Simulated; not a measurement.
Al₁₆In₇FeN₂₄: several calculations on one system

Part 1: Relaxation

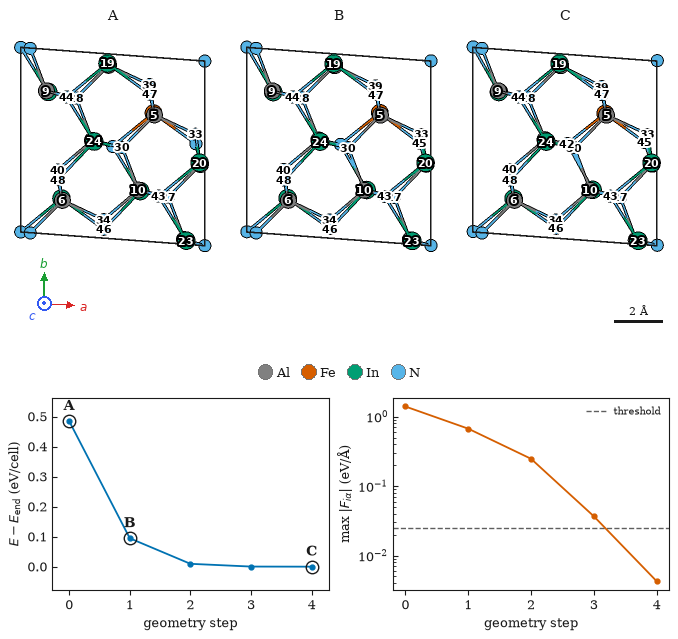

Frames of a relaxation of a defect cell of composition Al16In7FeN24, marked on the history of the run. Style: ball-and-stick. Shown: the cell of the calculation (origin shifted), along the c axis.

Case: Fe on a In site (a), charge +0, atoms relaxed at the host's cell.

Theory: DFT PBE, scalar-relativistic, plane waves, PAW. Set-up: plane-wave cutoff 420 eV; k-point mesh 2 × 2 × 2; occupations gaussian; smearing width 0.01 eV; mesh shifted by (0.5, 0.5, 0.5); collinear spin; atoms relaxed in a fixed cell; force threshold 0.025 eV/Å; at most 45 steps.

**Describe the path.**

After 4 geometry steps the energy has fallen by 0.485 eV per cell of the calculation. Largest force component: 1.4 eV/Å at the start, 0.0043 eV/Å at the end. An N atom moves most: 0.16 Å along [1 1 0]. Largest moves by element: N 0.16 Å, In 0.06 Å, Al 0.04 Å, Fe 0.02 Å. The cell stays as it was. Near-neighbour distances that change, for instance: Fe–N 2.204 → 2.021 Å, Fe–N 2.188 → 2.046 Å, In–N 2.204 → 2.180 Å, Al–N 1.904 → 1.925 Å. Among the angles between lasting bonds that change: Al–N–Al 124.6° → 120.3°, Al–N–Fe 105.1° → 109.1°, Al–N–Fe 110.3° → 114.0°. The run took 94 s on 4 threads of Intel(R) Xeon(R) Platinum 8488C (Sapphire Rapids), on a shared host, peak memory 2.4 GiB. From step 0 to 1: an N atom moves most (0.12 Å), energy −0.390 eV per cell of the calculation. From step 1 to 4: N atoms move most (0.06 Å), energy −94.6 meV per cell of the calculation.

| step | E − E(0), meV/atom | largest force component, eV/Å |
| --- | --- | --- |
| 0 | 0.00 | 1.3980 |
| 1 | -8.13 | 0.6706 |
| 2 | -9.90 | 0.2472 |
| 3 | -10.10 | 0.0368 |
| 4 | -10.10 | 0.0043 |

Limits of the set-up: the periodic images lie only 7.7 Å apart, so the values are limited by the cell's size.

Part 2: Relaxation

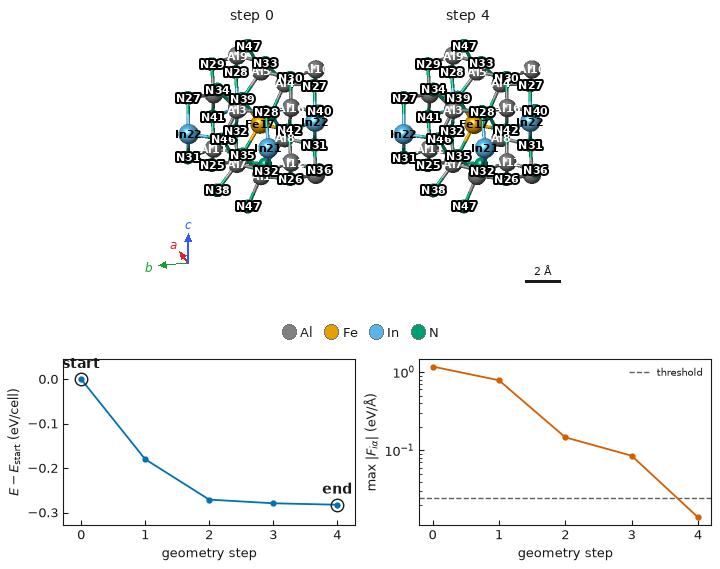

First and last geometry of a relaxation of a defect cell of composition Al₁₆In₇FeN₂₄ (cell charge −1), with the history of the run. A ball-and-stick model of the atoms within 5.0 Å of the atom that moves most (axes of the cell of the calculation), seen from a free direction.

Case: Fe on a In site (a), charge -1, atoms relaxed at the host's cell.

Theory: DFT PBE, scalar-relativistic, plane waves, PAW. Settings: plane-wave cutoff 420 eV; k-point mesh 2 × 2 × 2; occupations gaussian; smearing width 0.01 eV; mesh shifted by (0.5, 0.5, 0.5); collinear spin; atoms relaxed in a fixed cell; force threshold 0.025 eV/Å; at most 45 steps.

Q: What do the curves and the structures tell?

A: It converged. After 4 geometry steps the energy has fallen by 0.282 eV per cell of the calculation. Largest force component: 1.2 eV/Å at the start, 0.014 eV/Å at the end. The Fe atom moves most: 0.12 Å along +b. Largest moves by element: Fe 0.12 Å, N 0.09 Å, In 0.05 Å, Al 0.02 Å. The cell doesn't change. Near-neighbour distances that change, for instance: Fe–N 2.021 → 2.186 Å, Fe–N 2.046 → 2.204 Å, In–N 2.201 → 2.151 Å, Al–N 1.926 → 1.884 Å. Bond angles that change, for instance: N–Fe–N 112.9° → 118.8°, N–Fe–N 105.2° → 100.0°, Fe–N–In 100.0° → 95.4°.

| step | E − E(0), meV/atom | largest force component, eV/Å |
| --- | --- | --- |
| 0 | 0.00 | 1.1735 |
| 1 | -3.75 | 0.7838 |
| 2 | -5.64 | 0.1466 |
| 3 | -5.82 | 0.0854 |
| 4 | -5.89 | 0.0140 |

Limits of the set-up: the periodic images lie only 7.7 Å apart, so the values are limited by the cell's size; the cell is charged, on a uniform background, and energies carry no finite-size correction.

Part 3: Defect

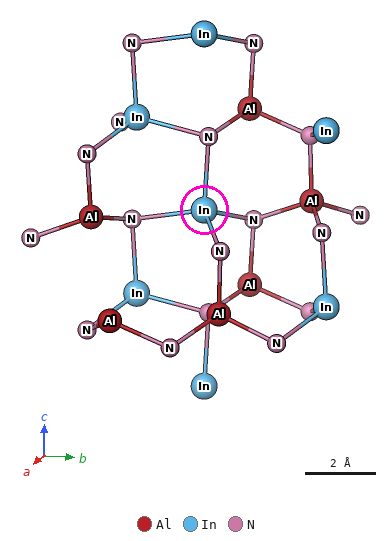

Perfect Al2InN3. Style: ball-and-stick. Shown: the atoms within 5.4 Å of one point, in a slice 4.2 Å thick across the line of sight, slightly off an axis.

These are results of an electronic-structure code, DFT PBE, scalar-relativistic, plane waves, PAW, not measurements. Set-up: plane-wave cutoff 420 eV; k-point mesh 2 × 2 × 2; occupations gaussian; smearing width 0.01 eV; mesh shifted by (0.5, 0.5, 0.5); collinear spin. The cell is small and the k-mesh coarse, so the numbers are rough. A uniform background neutralises the charged cell. The axes drawn are those of the host's conventional cell.

An indium atom is replaced by iron at the ringed place, in charge state −1. The supercell has 48 sites, and the atoms are relaxed at the host's cell.

**Predict the relaxed surroundings of the defect.**

In the host the In atom has 4 N at 2.18 to 2.20 Å; the Fe atom ends with 4 N at 2.07 to 2.20 Å. Of the host's atoms, an indium atom moves furthest from its site, by 0.11 Å. The Fe atom itself moves about 0.11 Å from where it was put, the exact value depending on how a shift of the host is counted. The cell's net moment is 4.00 μB.

The relaxed defect, seen from the same direction:

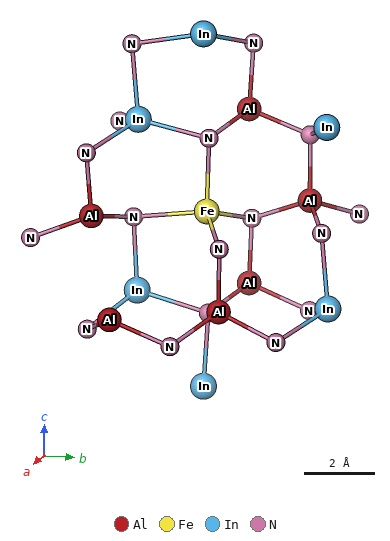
